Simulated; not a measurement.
## Geometry relaxation of Co$_{2}$Si (part 3 of 3)

Continued. System: Co$_{2}$Si (12 atoms in the cell). Method: DFT PBE, scalar-relativistic, plane waves, PAW, spin-polarised; cutoff 420 eV, 4×6×4 k-mesh, Gaussian smearing of 0.1 eV, collinear spins. The structure derives from an entry of the Crystallography Open Database. It belongs to a series of runs on one base structure; here: structure reported for this formula (Pnma, No. 62).

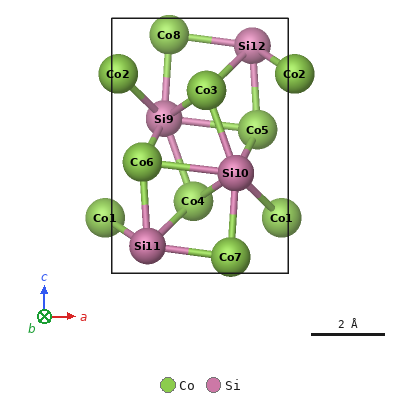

**Figure 1.** The geometry at step 3 of the log (ball-and-stick view of the cell of the calculation, along the b axis; atoms are numbered from 1 in the order of the input).

**Output, continued**
```
  k-point 35 ↓: bands = ["-76.9873", "-76.9873", "-76.9873", "-76.9873", "-76.9056", "-76.9056", "-76.9056", "-76.9056", "-40.3707", "-40.3707", "-40.3707", "-40.3707", "-40.3264", "-40.3264", "-40.3264", "-40.3264", "-40.2905", "-40.2905", "-40.2905", "-40.2905", "-40.2503", "-40.2503", "-40.2503", "-40.2503", "-40.2014", "-40.2014", "-40.2014", "-40.2014", "-40.1358", "-40.1358", "-40.1358", "-40.1358", "8.6980", "8.6980", "8.6980", "8.6980", "10.8332", "10.8332", "10.8332", "10.8332", "13.6399", "13.6399", "13.6399", "13.6399", "14.0584", "14.0584", "14.0584", "14.0584", "14.9082", "14.9082", "14.9082", "14.9082", "15.4315", "15.4315", "15.4315", "15.4315", "15.7897", "15.7897", "15.7897", "15.7897", "16.3322", "16.3322", "16.3322", "16.3322", "16.5527", "16.5527", "16.5527", "16.5527", "16.7628", "16.7628", "16.7628", "16.7628", "17.1815", "17.1815", "17.1815", "17.1815", "18.1440", "18.1440", "18.1440", "18.1440", "19.2716", "19.2716", "19.2716", "19.2716", "21.2993", "21.2993", "21.2993", "21.2993", "24.2555", "24.2555", "24.2555", "24.2555", "25.4743", "25.4743"]
--- Relaxed structure (4 steps of the walk, 4 accepted, 1 SCFs on fresh bases) ---
  F+E_penalty+E_count = -43557.81353140 eV   max|allowed force component| = 6.592e-3 eV/Å   (the final SCF, on the basis selected at the relaxed cell)
  cell:  # Å, volume = 127.7032 Å³
    - [4.886997591614845, 0.0, 0.0]
    - [0.0, 3.712867076647005, 0.0]
    - [0.0, 0.0, 7.03801526026645]
  atoms:
    - { symbol: Co, position: [0.9641065347589515, 0.7500000000000001, 0.2175096887913758] }
    - { symbol: Co, position: [0.03589346524104859, 0.25000000000000006, 0.7824903112086242] }
    - { symbol: Co, position: [0.5358934652410485, 0.25000000000000006, 0.7175096887913758] }
    - { symbol: Co, position: [0.4641065347589514, 0.7500000000000001, 0.28249031120862417] }
    - { symbol: Co, position: [0.8266036355556619, 0.7500000000000001, 0.5644671326298717] }
    - { symbol: Co, position: [0.17339636444433812, 0.25000000000000006, 0.4355328673701283] }
    - { symbol: Co, position: [0.6733963644443381, 0.25000000000000006, 0.06446713262987164] }
    - { symbol: Co, position: [0.3266036355556619, 0.7500000000000001, 0.9355328673701283] }
    - { symbol: Si, position: [0.2969693269744724, 0.7500000000000001, 0.6057779033721015] }
    - { symbol: Si, position: [0.7030306730255277, 0.25000000000000006, 0.39422209662789864] }
    - { symbol: Si, position: [0.20303067302552766, 0.25000000000000006, 0.1057779033721014] }
    - { symbol: Si, position: [0.7969693269744724, 0.7500000000000001, 0.8942220966278986] }
--- Löwdin populations: 12 sites ---
  site symbol       q [e]    m [muB]
     0     Co     16.6171     0.4803
     1     Co     16.6171     0.4803
     2     Co     16.6171     0.4803
     3     Co     16.6171     0.4803
     4     Co     16.6446     0.2799
     5     Co     16.6446     0.2799
     6     Co     16.6446     0.2799
     7     Co     16.6446     0.2799
     8     Si      4.2991    -0.0520
     9     Si      4.2991    -0.0520
    10     Si      4.2991    -0.0520
    11     Si      4.2991    -0.0520
  spilling = 0.011557 (of n_electrons = 152.000000)
```

**File populations.tsv**
```
# site	symbol	l	j	q_up	q_dn
# orbitals = lowdin
# n_electrons = 152.000000
# spilling = 0.011557
0	Co	0_3S	-	0.988371	0.988590
0	Co	0_4S	-	0.309946	0.313040
0	Co	1_3P	-	2.997264	2.997346
0	Co	2_3D	-	4.253136	3.769394
1	Co	0_3S	-	0.988371	0.988590
1	Co	0_4S	-	0.309946	0.313040
1	Co	1_3P	-	2.997264	2.997346
1	Co	2_3D	-	4.253136	3.769394
2	Co	0_3S	-	0.988371	0.988590
2	Co	0_4S	-	0.309946	0.313040
2	Co	1_3P	-	2.997264	2.997346
2	Co	2_3D	-	4.253136	3.769394
3	Co	0_3S	-	0.988371	0.988590
3	Co	0_4S	-	0.309946	0.313040
3	Co	1_3P	-	2.997264	2.997346
3	Co	2_3D	-	4.253136	3.769394
4	Co	0_3S	-	0.986185	0.986352
4	Co	0_4S	-	0.298003	0.303911
4	Co	1_3P	-	2.996424	2.996611
4	Co	2_3D	-	4.181629	3.895511
5	Co	0_3S	-	0.986185	0.986352
5	Co	0_4S	-	0.298003	0.303911
5	Co	1_3P	-	2.996424	2.996611
5	Co	2_3D	-	4.181629	3.895511
6	Co	0_3S	-	0.986185	0.986352
6	Co	0_4S	-	0.298003	0.303911
6	Co	1_3P	-	2.996424	2.996611
6	Co	2_3D	-	4.181629	3.895511
7	Co	0_3S	-	0.986185	0.986352
7	Co	0_4S	-	0.298003	0.303911
7	Co	1_3P	-	2.996424	2.996611
7	Co	2_3D	-	4.181629	3.895511
8	Si	0_3S	-	0.655689	0.661372
8	Si	1_3P	-	1.467876	1.514183
9	Si	0_3S	-	0.655689	0.661372
9	Si	1_3P	-	1.467876	1.514183
10	Si	0_3S	-	0.655689	0.661372
10	Si	1_3P	-	1.467876	1.514183
11	Si	0_3S	-	0.655689	0.661372
11	Si	1_3P	-	1.467876	1.514183
```

**Trajectory as extended XYZ (Å, eV, eV/Å), 5 frames, from step=1 to step=5**
```
12
Lattice="4.9180 0.0000 0.0000 0.0000 3.7380 0.0000 0.0000 0.0000 7.1090" Properties=species:S:1:pos:R:3:forces:R:3 step=1 energy=-43557.74747 pressure_GPa=-4.96
Co    4.7311    2.8035    1.5498    0.0144   0.0000  -0.0987
Co    0.1869    0.9345    5.5592   -0.0144   0.0000   0.0987
Co    2.6459    0.9345    5.1043   -0.0144   0.0000  -0.0987
Co    2.2721    2.8035    2.0047    0.0144   0.0000   0.0987
Co    4.0623    2.8035    3.9953    0.0140   0.0000  -0.0414
Co    0.8557    0.9345    3.1137   -0.0140   0.0000   0.0414
Co    3.3147    0.9345    0.4408   -0.0140   0.0000  -0.0414
Co    1.6033    2.8035    6.6682    0.0140   0.0000   0.0414
Si    1.4656    2.8035    4.3436   -0.1019   0.0000  -0.2331
Si    3.4524    0.9345    2.7654    0.1019   0.0000   0.2331
Si    0.9934    0.9345    0.7891    0.1019   0.0000  -0.2331
Si    3.9246    2.8035    6.3199   -0.1019   0.0000   0.2331
12
Lattice="4.8992 0.0000 0.0000 0.0000 3.7205 0.0000 0.0000 0.0000 7.0799" Properties=species:S:1:pos:R:3:forces:R:3 step=2 energy=-43557.79428 pressure_GPa=-2.33
Co    4.7147    2.7904    1.5428    0.0081   0.0000  -0.0723
Co    0.1845    0.9301    5.5370   -0.0081   0.0000   0.0723
Co    2.6341    0.9301    5.0828   -0.0081   0.0000  -0.0723
Co    2.2651    2.7904    1.9971    0.0081   0.0000   0.0723
Co    4.0465    2.7904    3.9832    0.0139   0.0000  -0.0228
Co    0.8527    0.9301    3.0967   -0.0139   0.0000   0.0228
Co    3.3023    0.9301    0.4433   -0.0139   0.0000  -0.0228
Co    1.5969    2.7904    6.6366    0.0139   0.0000   0.0228
Si    1.4579    2.7904    4.3167   -0.0622   0.0000  -0.1769
Si    3.4412    0.9301    2.7632    0.0622   0.0000   0.1769
Si    0.9917    0.9301    0.7768    0.0622   0.0000  -0.1769
Si    3.9075    2.7904    6.3031   -0.0622   0.0000   0.1769
12
Lattice="4.8813 0.0000 0.0000 0.0000 3.7059 0.0000 0.0000 0.0000 7.0475" Properties=species:S:1:pos:R:3:forces:R:3 step=3 energy=-43557.81413 pressure_GPa=0.38
Co    4.7011    2.7794    1.5331    0.0111   0.0000  -0.0103
Co    0.1802    0.9265    5.5144   -0.0111   0.0000   0.0103
Co    2.6208    0.9265    5.0568   -0.0111   0.0000  -0.0103
Co    2.2605    2.7794    1.9907    0.0111   0.0000   0.0103
Co    4.0325    2.7794    3.9727    0.0137   0.0000   0.0122
Co    0.8488    0.9265    3.0748   -0.0137   0.0000  -0.0122
Co    3.2895    0.9265    0.4489   -0.0137   0.0000   0.0122
Co    1.5918    2.7794    6.5986    0.0137   0.0000  -0.0122
Si    1.4490    2.7794    4.2786    0.0037   0.0000  -0.0393
Si    3.4324    0.9265    2.7689   -0.0037   0.0000   0.0393
Si    0.9917    0.9265    0.7548   -0.0037   0.0000  -0.0393
Si    3.8896    2.7794    6.2927    0.0037   0.0000   0.0393
12
Lattice="4.8870 0.0000 0.0000 0.0000 3.7129 0.0000 0.0000 0.0000 7.0380" Properties=species:S:1:pos:R:3:forces:R:3 step=4 energy=-43557.81547 pressure_GPa=-0.01
Co    4.7116    2.7847    1.5308   -0.0013   0.0000  -0.0066
Co    0.1754    0.9282    5.5072    0.0013   0.0000   0.0066
Co    2.6189    0.9282    5.0498    0.0013   0.0000  -0.0066
Co    2.2681    2.7847    1.9882   -0.0013   0.0000   0.0066
Co    4.0396    2.7847    3.9727   -0.0009   0.0000  -0.0033
Co    0.8474    0.9282    3.0653    0.0009   0.0000   0.0033
Co    3.2909    0.9282    0.4537    0.0009   0.0000  -0.0033
Co    1.5961    2.7847    6.5843   -0.0009   0.0000   0.0033
Si    1.4513    2.7847    4.2635    0.0030   0.0000  -0.0016
Si    3.4357    0.9282    2.7745   -0.0030   0.0000   0.0016
Si    0.9922    0.9282    0.7445   -0.0030   0.0000  -0.0016
Si    3.8948    2.7847    6.2935    0.0030   0.0000   0.0016
12
Lattice="4.8870 0.0000 0.0000 0.0000 3.7129 0.0000 0.0000 0.0000 7.0380" Properties=species:S:1:pos:R:3:forces:R:3 step=5 energy=-43557.81353 pressure_GPa=-0.03
Co    4.7116    2.7847    1.5308   -0.0014   0.0000  -0.0066
Co    0.1754    0.9282    5.5072    0.0014   0.0000   0.0066
Co    2.6189    0.9282    5.0498    0.0014   0.0000  -0.0066
Co    2.2681    2.7847    1.9882   -0.0014   0.0000   0.0066
Co    4.0396    2.7847    3.9727   -0.0009   0.0000  -0.0033
Co    0.8474    0.9282    3.0653    0.0009   0.0000   0.0033
Co    3.2909    0.9282    0.4537    0.0009   0.0000  -0.0033
Co    1.5961    2.7847    6.5843   -0.0009   0.0000   0.0033
Si    1.4513    2.7847    4.2635    0.0030   0.0000  -0.0016
Si    3.4357    0.9282    2.7745   -0.0030   0.0000   0.0016
Si    0.9922    0.9282    0.7445   -0.0030   0.0000  -0.0016
Si    3.8948    2.7847    6.2935    0.0030   0.0000   0.0016
```

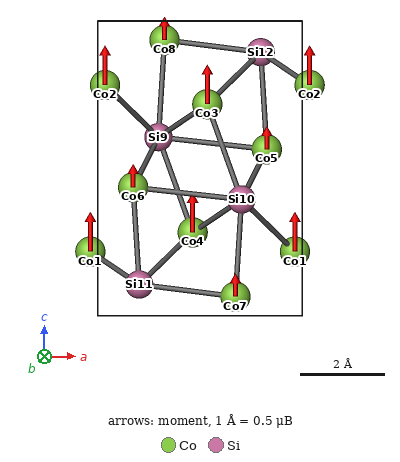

**Figure 2.** Magnetic moments of the sites as red arrows (ball-and-stick view of the cell of the calculation, along the b axis; atoms are numbered from 1 in the order of the input); small moments hardly show. The run is collinear, so the axis drawn is arbitrary. Site moments: Co1, Co2, Co3, Co4 (0.48 μB); Co5, Co6, Co7, Co8 (0.28 μB). They are counted near the atoms and needn't add up to the moment of the cell.

The run was set up as follows.

**Input file**
```yaml
crystal:
  lattice:
    - [4.918, 0.0, 0.0]
    - [0.0, 3.738, 0.0]
    - [0.0, 0.0, 7.109]
  atoms:
    - { symbol: Co, position: [0.962, 0.75, 0.218], spin: 0.6 }
    - { symbol: Co, position: [0.038, 0.25, 0.782], spin: 0.6 }
    - { symbol: Co, position: [0.538, 0.25, 0.718], spin: 0.6 }
    - { symbol: Co, position: [0.462, 0.75, 0.282], spin: 0.6 }
    - { symbol: Co, position: [0.826, 0.75, 0.562], spin: 0.35 }
    - { symbol: Co, position: [0.174, 0.25, 0.438], spin: 0.35 }
    - { symbol: Co, position: [0.674, 0.25, 0.062], spin: 0.35 }
    - { symbol: Co, position: [0.326, 0.75, 0.938], spin: 0.35 }
    - { symbol: Si, position: [0.298, 0.75, 0.611] }
    - { symbol: Si, position: [0.702, 0.25, 0.389] }
    - { symbol: Si, position: [0.202, 0.25, 0.111] }
    - { symbol: Si, position: [0.798, 0.75, 0.889] }
basis:
  ecutwfc: 420
kpoints:
  mp_grid: { grid: [4, 6, 4] }
hamiltonian:
  xc: pbe
scf:
  occupations: { method: gaussian, width: 0.1 }
  lower_state_search: "off"
output:
  forces: true
  stress: true
  eigenvalues: true
  populations: true
magnetization:
  spin_polarized: true
relax:
  adjacent_minimum: "off"
  f_tol: 0.04
  max_steps: 70
  cell: { stress_tol: 0.4 }
```

Launch command:
```bash
dft run input.yaml --threads 4 --pin off --max-ram 8192MiB --backend cpu --events-out ev --progress --plain --runs-dir out
```

**Key numbers**

```json
{"quantity": "outcome", "value": "converged"}
{"quantity": "space group (tolerance 0.01 Å)", "value": "Pnma (62)"}
{"quantity": "electrons treated", "value": "152"}
{"quantity": "free energy", "value": "−43557.8135 eV"}
{"quantity": "Fermi energy", "value": "17.537 eV"}
{"quantity": "gap on the k-point mesh", "value": "none (metallic)"}
{"quantity": "net moment of the cell", "value": "2.73 μB"}
{"quantity": "integrated absolute moment", "value": "3.38 μB"}
{"quantity": "pressure", "value": "−0.03 GPa"}
{"quantity": "final volume", "value": "127.70 Å³"}
{"quantity": "largest force (length of the vector) at the end", "value": "0.007 eV/Å"}
{"quantity": "final cell", "value": "a = 4.887 Å, b = 3.713 Å, c = 7.038 Å, α = 90.00°, β = 90.00°, γ = 90.00°"}
{"quantity": "hardware", "value": "4 threads of an Arm (aarch64) CPU, shared host"}
{"quantity": "wall time", "value": "1.8 min (CPU time 7.1 min)"}
{"quantity": "peak memory", "value": "1.1 GiB"}
```
